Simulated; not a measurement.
**Single-point calculation, with input and output: NiC24 (part 2 of 4)**

The same run, continued: NiC24 (slab, 25 atoms in the cell); DFT PBE+D3(BJ), scalar-relativistic, plane waves, PAW, spin-polarised; cutoff 420 eV, 6×6×1 k-mesh, Gaussian smearing of 0.05 eV, collinear spins. The structure derives from an entry of the Crystallography Open Database. It belongs to a series of runs on one base structure; here: Ni lifted by +0.70 A from its best place.

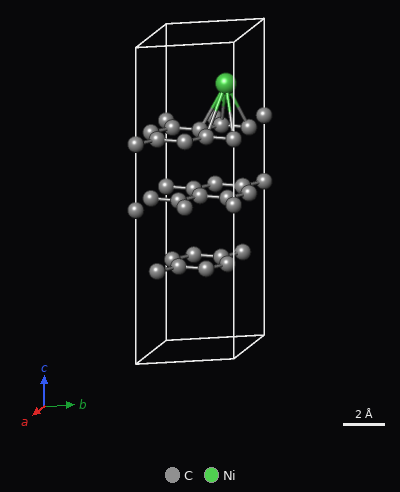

**Figure 1.** The structure as given in the input (ball-and-stick view of the cell of the calculation, with the vacuum cut short, seen slightly off an axis). An atom can appear more than once, as a periodic image.

The program's output, continued:
```
SCF iter   1: F=—  HF=-11875.105464 eV  |F-HF|=—  |Δ(HF+E_count)|=         —  Δρ=4.35e-2 (↑4.19e-2 ↓4.35e-2)  dr2=6.00e1  dr2_m=2.24e-1  M=1.524 μB ∫|m|=1.754 μB  β_m=1.00  ethr=3.10e-3  p=0.000 e·Å  D=7.66e-7 V/Å  ΔV_dip=-0.00 eV  dr2_dipole=1.03e1  V_vac-E_F(+/−)=7.03/7.03 eV  ⟨swp⟩=9.2  Hψ=11483  notcnv=0  defer=169
Mixer restart at iter 1: flushing history
efield: sawtooth ramp at fractional position 0.9873 (placed from the atoms, in the widest stretch of the axis that holds none; the zero of the levels goes with the place), width 0.0400; the density the first Hamiltonian is built on has a dipole p = 0.000 e·Å; the dipole correction subtracts the counter field D = 7.66e-7 V/Å, which shifts the + side's vacuum level by -0.00 eV against the − side's; the planar-averaged density in the ramp window peaks in size at 3.4e-6 e/Å³
preconditioner: auto → LDOS  [metal: Δε(μ)=0.025 eV  Ē_g=15.077 eV  σ=0.050 eV  W_gap=0.27  n_scr=94 (ndim 8)  ℏωp=16.4 eV  f_vac=0.531  D(μ)=25.21/eV (n_scr^D=214)]
spin=Collinear: LDOS preconditioning applied to the charge; magnetization (m = ρ↑ − ρ↓) channel mixes plain (no charge-response kernel on spin).
SCF iter   2: F=—  HF=-11866.287477 eV  |F-HF|=—  |Δ(HF+E_count)|=    8.82e0  Δρ=2.77e-2 (↑2.77e-2 ↓2.75e-2)  dr2=2.21e1  dr2_m=1.21e-1  M=1.479 μB ∫|m|=1.599 μB  β_m=0.55  ethr=3.10e-3  p=0.032 e·Å  D=1.06e-2 V/Å  ΔV_dip=-0.27 eV  dr2_dipole=2.26e0  V_vac-E_F(+/−)=5.58/5.85 eV  ⟨swp⟩=2.5  Hψ=4222  notcnv=0  defer=439
density mixer auto → msr1: a metal under ldos (density of states about μ 0.94 of a free-electron gas's, 94 screened modes)
SCF iter   3: F=—  HF=-11861.141075 eV  |F-HF|=—  |Δ(HF+E_count)|=    5.15e0  Δρ=7.60e-3 (↑5.74e-3 ↓7.60e-3)  dr2=5.79e-1  dr2_m=1.29e-1  M=1.124 μB ∫|m|=1.252 μB  β_m=0.63  ethr=3.10e-3  p=-0.018 e·Å  D=-6.18e-3 V/Å  ΔV_dip=0.16 eV  dr2_dipole=9.09e-2  V_vac-E_F(+/−)=4.15/3.99 eV  ⟨swp⟩=4.2  Hψ=4463  notcnv=0  defer=456
SCF iter   4: F=—  HF=-11861.305079 eV  |F-HF|=—  |Δ(HF+E_count)|=   1.64e-1  Δρ=3.46e-3 (↑3.46e-3 ↓2.48e-3)  dr2=1.35e-1  dr2_m=2.10e-2  M=1.156 μB ∫|m|=1.283 μB  β_m=0.78  ethr=5.08e-4  p=-0.003 e·Å  D=-9.13e-4 V/Å  ΔV_dip=0.02 eV  dr2_dipole=2.53e-2  V_vac-E_F(+/−)=4.05/4.03 eV  ⟨swp⟩=2.9  Hψ=4070  notcnv=0  defer=491
SCF iter   5: F=—  HF=-11861.507260 eV  |F-HF|=—  |Δ(HF+E_count)|=   2.02e-1  Δρ=6.74e-3 (↑1.47e-3 ↓6.74e-3)  dr2=8.88e-1  dr2_m=6.27e-2  M=1.024 μB ∫|m|=1.125 μB  β_m=0.55  ethr=1.18e-4  p=0.161 e·Å  D=5.39e-2 V/Å  ΔV_dip=-1.39 eV  dr2_dipole=4.57e-1  V_vac-E_F(+/−)=4.04/5.43 eV  ⟨swp⟩=3.7  Hψ=3933  notcnv=0  defer=493  recentre
SCF iter   6: F=—  HF=-11861.363831 eV  |F-HF|=—  |Δ(HF+E_count)|=   1.43e-1  Δρ=2.78e-3 (↑1.20e-3 ↓2.78e-3)  dr2=1.89e-1  dr2_m=1.64e-2  M=1.056 μB ∫|m|=1.193 μB  β_m=0.77  ethr=1.18e-4  p=0.035 e·Å  D=1.19e-2 V/Å  ΔV_dip=-0.30 eV  dr2_dipole=9.90e-2  V_vac-E_F(+/−)=4.11/4.42 eV  ⟨swp⟩=2.8  Hψ=3549  notcnv=0  defer=491
SCF iter   7: F=—  HF=-11861.392226 eV  |F-HF|=—  |Δ(HF+E_count)|=   2.84e-2  Δρ=1.74e-3 (↑1.33e-3 ↓1.74e-3)  dr2=1.48e-1  dr2_m=2.05e-3  M=1.100 μB ∫|m|=1.229 μB  β_m=0.57  ethr=1.18e-4  p=-0.030 e·Å  D=-1.01e-2 V/Å  ΔV_dip=0.26 eV  dr2_dipole=5.19e-2  V_vac-E_F(+/−)=4.25/3.99 eV  ⟨swp⟩=2.3  Hψ=3256  notcnv=0  defer=485
SCF iter   8: F=—  HF=-11861.383682 eV  |F-HF|=—  |Δ(HF+E_count)|=   8.54e-3  Δρ=1.13e-3 (↑7.97e-4 ↓1.13e-3)  dr2=1.34e-1  dr2_m=9.08e-4  M=1.110 μB ∫|m|=1.234 μB  β_m=0.71  ethr=1.18e-4  p=-0.033 e·Å  D=-1.12e-2 V/Å  ΔV_dip=0.29 eV  dr2_dipole=6.29e-2  V_vac-E_F(+/−)=4.25/3.96 eV  ⟨swp⟩=1.1  Hψ=2161  notcnv=0  defer=485
SCF iter   9: F=—  HF=-11861.379898 eV  |F-HF|=—  |Δ(HF+E_count)|=   3.78e-3  Δρ=1.45e-3 (↑8.45e-4 ↓1.45e-3)  dr2=1.18e-1  dr2_m=2.10e-3  M=1.131 μB ∫|m|=1.248 μB  β_m=0.56  ethr=1.17e-4  p=-0.038 e·Å  D=-1.26e-2 V/Å  ΔV_dip=0.32 eV  dr2_dipole=5.66e-2  V_vac-E_F(+/−)=4.23/3.91 eV  ⟨swp⟩=1.6  Hψ=2366  notcnv=0  defer=485
SCF iter  10: F=—  HF=-11861.359198 eV  |F-HF|=—  |Δ(HF+E_count)|=   2.07e-2  Δρ=1.01e-3 (↑2.98e-4 ↓1.01e-3)  dr2=3.41e-2  dr2_m=1.38e-3  M=1.138 μB ∫|m|=1.254 μB  β_m=0.78  ethr=1.03e-4  p=-0.002 e·Å  D=-5.47e-4 V/Å  ΔV_dip=0.01 eV  dr2_dipole=1.75e-2  V_vac-E_F(+/−)=4.22/4.21 eV  ⟨swp⟩=1.6  Hψ=2243  notcnv=0  defer=485
SCF iter  11: F=—  HF=-11861.368429 eV  |F-HF|=—  |Δ(HF+E_count)|=   9.23e-3  Δρ=1.41e-3 (↑6.78e-4 ↓1.41e-3)  dr2=1.76e-1  dr2_m=2.81e-3  M=1.056 μB ∫|m|=1.182 μB  β_m=0.66  ethr=2.99e-5  p=0.029 e·Å  D=9.64e-3 V/Å  ΔV_dip=-0.25 eV  dr2_dipole=1.03e-1  V_vac-E_F(+/−)=4.13/4.38 eV  ⟨swp⟩=2.1  Hψ=2718  notcnv=0  defer=484  recentre
SCF iter  12: F=—  HF=-11861.360770 eV  |F-HF|=—  |Δ(HF+E_count)|=   7.66e-3  Δρ=1.18e-3 (↑3.97e-4 ↓1.18e-3)  dr2=8.36e-2  dr2_m=1.57e-3  M=1.078 μB ∫|m|=1.200 μB  β_m=0.83  ethr=2.99e-5  p=0.016 e·Å  D=5.19e-3 V/Å  ΔV_dip=-0.13 eV  dr2_dipole=4.68e-2  V_vac-E_F(+/−)=4.16/4.29 eV  ⟨swp⟩=1.1  Hψ=2162  notcnv=0  defer=484
SCF iter  13: F=—  HF=-11861.358326 eV  |F-HF|=—  |Δ(HF+E_count)|=   2.44e-3  Δρ=2.29e-4 (↑2.00e-4 ↓2.29e-4)  dr2=3.27e-3  dr2_m=2.35e-5  M=1.121 μB ∫|m|=1.237 μB  β_m=0.63  ethr=2.99e-5  p=0.007 e·Å  D=2.51e-3 V/Å  ΔV_dip=-0.06 eV  dr2_dipole=1.49e-3  V_vac-E_F(+/−)=4.20/4.26 eV  ⟨swp⟩=1.1  Hψ=2162  notcnv=0  defer=478
SCF iter  14: F=—  HF=-11861.358187 eV  |F-HF|=—  |Δ(HF+E_count)|=   1.39e-4  Δρ=2.24e-4 (↑6.91e-5 ↓2.24e-4)  dr2=2.32e-4  dr2_m=5.91e-5  M=1.131 μB ∫|m|=1.245 μB  β_m=0.56  ethr=2.87e-6  p=0.006 e·Å  D=2.09e-3 V/Å  ΔV_dip=-0.05 eV  dr2_dipole=5.42e-6  V_vac-E_F(+/−)=4.21/4.26 eV  ⟨swp⟩=2.0  Hψ=2883  notcnv=0  defer=478
SCF iter  15: F=—  HF=-11861.358228 eV  |F-HF|=—  |Δ(HF+E_count)|=   4.11e-5  Δρ=1.60e-4 (↑4.88e-5 ↓1.60e-4)  dr2=1.18e-3  dr2_m=3.71e-5  M=1.136 μB ∫|m|=1.249 μB  β_m=0.56  ethr=2.04e-7  p=0.004 e·Å  D=1.50e-3 V/Å  ΔV_dip=-0.04 eV  dr2_dipole=6.62e-4  V_vac-E_F(+/−)=4.22/4.26 eV  ⟨swp⟩=2.0  Hψ=3519  notcnv=0  defer=478
SCF iter  16: F=—  HF=-11861.358205 eV  |F-HF|=—  |Δ(HF+E_count)|=   2.30e-5  Δρ=2.66e-5 (↑1.37e-5 ↓2.66e-5)  dr2=3.06e-6  dr2_m=1.18e-6  M=1.131 μB ∫|m|=1.244 μB  β_m=0.69  ethr=2.04e-7  p=0.006 e·Å  D=1.85e-3 V/Å  ΔV_dip=-0.05 eV  dr2_dipole=5.65e-8  V_vac-E_F(+/−)=4.21/4.26 eV  ⟨swp⟩=1.6  Hψ=2219  notcnv=0  defer=478
SCF iter  17: F=—  HF=-11861.358214 eV  |F-HF|=—  |Δ(HF+E_count)|=   9.68e-6  Δρ=2.62e-5 (↑1.17e-5 ↓2.62e-5)  dr2=2.52e-5  dr2_m=9.50e-7  M=1.132 μB ∫|m|=1.244 μB  β_m=0.69  ethr=2.69e-9  p=0.005 e·Å  D=1.77e-3 V/Å  ΔV_dip=-0.05 eV  dr2_dipole=1.35e-5  V_vac-E_F(+/−)=4.21/4.26 eV  ⟨swp⟩=2.3  Hψ=3645  notcnv=0  defer=478
SCF iter  18: F=—  HF=-11861.358214 eV  |F-HF|=—  |Δ(HF+E_count)|=   9.09e-8  Δρ=1.21e-5 (↑3.42e-6 ↓1.21e-5)  dr2=3.32e-6  dr2_m=2.09e-7  M=1.131 μB ∫|m|=1.244 μB  β_m=0.67  ethr=2.69e-9  p=0.005 e·Å  D=1.80e-3 V/Å  ΔV_dip=-0.05 eV  dr2_dipole=1.69e-6  V_vac-E_F(+/−)=4.21/4.26 eV  ⟨swp⟩=2.0  Hψ=3216  notcnv=0  defer=478
SCF iter  19: F=—  HF=-11861.358214 eV  |F-HF|=—  |Δ(HF+E_count)|=   2.93e-8  Δρ=4.87e-6 (↑2.78e-6 ↓4.87e-6)  dr2=4.16e-7  dr2_m=4.38e-8  M=1.131 μB ∫|m|=1.244 μB  β_m=0.66  ethr=2.69e-9  p=0.005 e·Å  D=1.82e-3 V/Å  ΔV_dip=-0.05 eV  dr2_dipole=2.15e-7  V_vac-E_F(+/−)=4.21/4.26 eV  ⟨swp⟩=1.7  Hψ=2233  notcnv=0  defer=478
SCF iter  20: F=—  HF=-11861.358215 eV  |F-HF|=—  |Δ(HF+E_count)|=   1.42e-7  Δρ=2.33e-6 (↑1.17e-6 ↓2.33e-6)  dr2=8.80e-8  dr2_m=7.74e-9  M=1.131 μB ∫|m|=1.244 μB  β_m=0.61  ethr=3.65e-10  p=0.005 e·Å  D=1.81e-3 V/Å  ΔV_dip=-0.05 eV  dr2_dipole=3.21e-8  V_vac-E_F(+/−)=4.21/4.26 eV  ⟨swp⟩=2.0  Hψ=3029  notcnv=0  defer=478
SCF iter  21: F=—  HF=-11861.358215 eV  |F-HF|=—  |Δ(HF+E_count)|=   4.27e-8  Δρ=2.50e-6 (↑3.52e-7 ↓2.50e-6)  dr2=2.87e-8  dr2_m=8.17e-9  M=1.131 μB ∫|m|=1.244 μB  β_m=0.62  ethr=7.72e-11  p=0.005 e·Å  D=1.81e-3 V/Å  ΔV_dip=-0.05 eV  dr2_dipole=9.86e-9  V_vac-E_F(+/−)=4.21/4.26 eV  ⟨swp⟩=43.5  Hψ=26761  notcnv=0
iter 22 met the thresholds in force, and the SCF goes on: an eigenvalue changes by 1.50 meV, over its tolerance of 0.50 meV (output.eigenvalues, Limitations)
SCF iter  22: F=-11861.358215 eV  HF=-11861.358215 eV  |F-HF|=2.12e-8  |Δ(HF+E_count)|=   1.60e-8  Δρ=2.06e-6 (↑3.34e-7 ↓2.06e-6)  dr2=2.46e-8  dr2_m=4.61e-9  M=1.131 μB ∫|m|=1.244 μB  β_m=0.62  ethr=2.52e-11  p=0.005 e·Å  D=1.81e-3 V/Å  ΔV_dip=-0.05 eV  dr2_dipole=4.40e-9  V_vac-E_F(+/−)=4.21/4.26 eV  ⟨swp⟩=11.4  Hψ=12567  notcnv=0
SCF iter  23: F=-11861.358215 eV  HF=-11861.358215 eV  |F-HF|=6.20e-9  |Δ(HF+E_count)|=   4.24e-9  Δρ=8.29e-7 (↑2.66e-7 ↓8.29e-7)  dr2=6.45e-9  dr2_m=7.39e-10  M=1.131 μB ∫|m|=1.244 μB  ethr=2.16e-11  p=0.005 e·Å  D=1.81e-3 V/Å  ΔV_dip=-0.05 eV  dr2_dipole=2.06e-9  V_vac-E_F(+/−)=4.21/4.26 eV  ⟨swp⟩=8.3  Hψ=12873  notcnv=0
SCF 1 converged in 23 iterations: F = -11861.358215 eV  dr2 = 6.45e-9
  greatest PAW one-centre occupation: 1.003 electrons in one spin orbital (limit 2), on the Ni atom at site 24 (counted from 0), in its partial waves of l = 1
Symmetry: 1 space group operations
k-points: 20 of 36 (time reversal used)
Initial density: read from a saved state, or passed on in memory by an earlier SCF of this step, an earlier step, the calling program or the single point that the run made first
Starting moments: Σ|m| = 2 μB on 1 of 25 sites; this step starts from the density that it was given
Initial wavefunctions: those read from a saved state, or passed on in memory by an earlier step or the calling program
iter 1 solved again at ethr=5.66e-12 eV; its pass at ethr=8.77e-7 eV (dr2=6.45e-9 eV) is discarded
```

Time and hardware: the PBE+D3(BJ) single point behind this (25 atoms in its input) took 8.8 min of wall time on 4 threads of Arm Neoverse V2, with a peak memory of 3.8 GiB. Launch command: `dft run input.yaml --threads 4 --pin off --max-ram 10240MiB --backend cpu --events-out ev --progress --plain --runs-dir out`. The host was shared with other jobs. The program was a development build.
